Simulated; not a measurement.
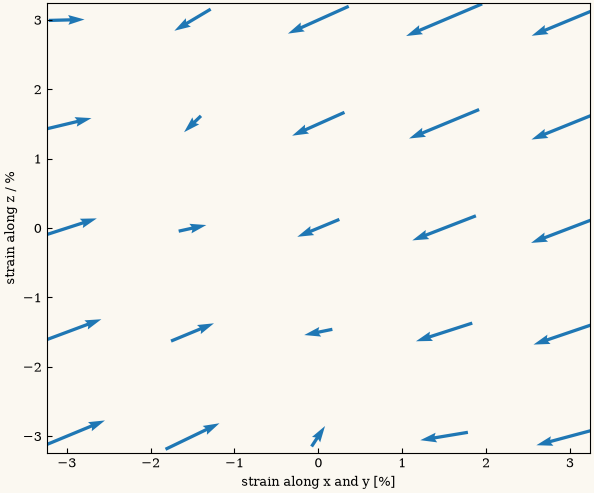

ScAl (Pm-3m, No. 221; 2 atoms in the cell). The cell is strained homogeneously, by one strain along x and y and another along z, with fractional coordinates fixed (x, y and z along the cube axes). The first coordinate is: strain along x and y; the second: strain along z. The scan uses a 5 × 5 grid. Points are written as (first, second). The reference cell is the one listed in the database, not relaxed at this level. These are results of DFT PBEsol, scalar-relativistic, plane waves, PAW, not measurements. Settings: cutoff 420 eV, k-mesh 14×14×14, gaussian smearing 0.15 eV, no spin polarisation.

The picture shows arrows along the force (downhill), their lengths compressed.

### The arrows alone are given. Where is the energy lowest?

The arrows converge at about (−0.8 %, −0.8 %) (read from the interpolated surface).

The energy map of the same scan:

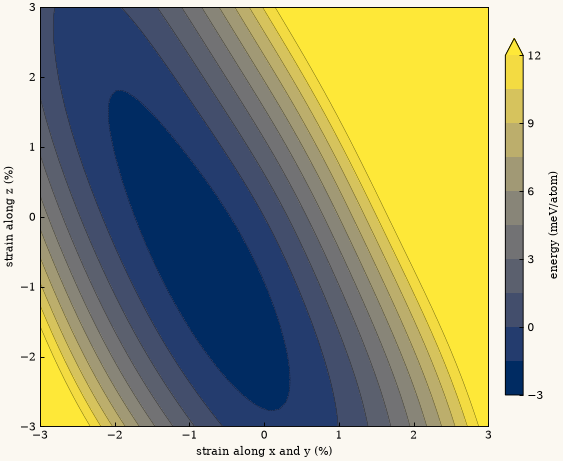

Energies are in meV/atom, from the unstrained cell; between grid points the surface is interpolated.
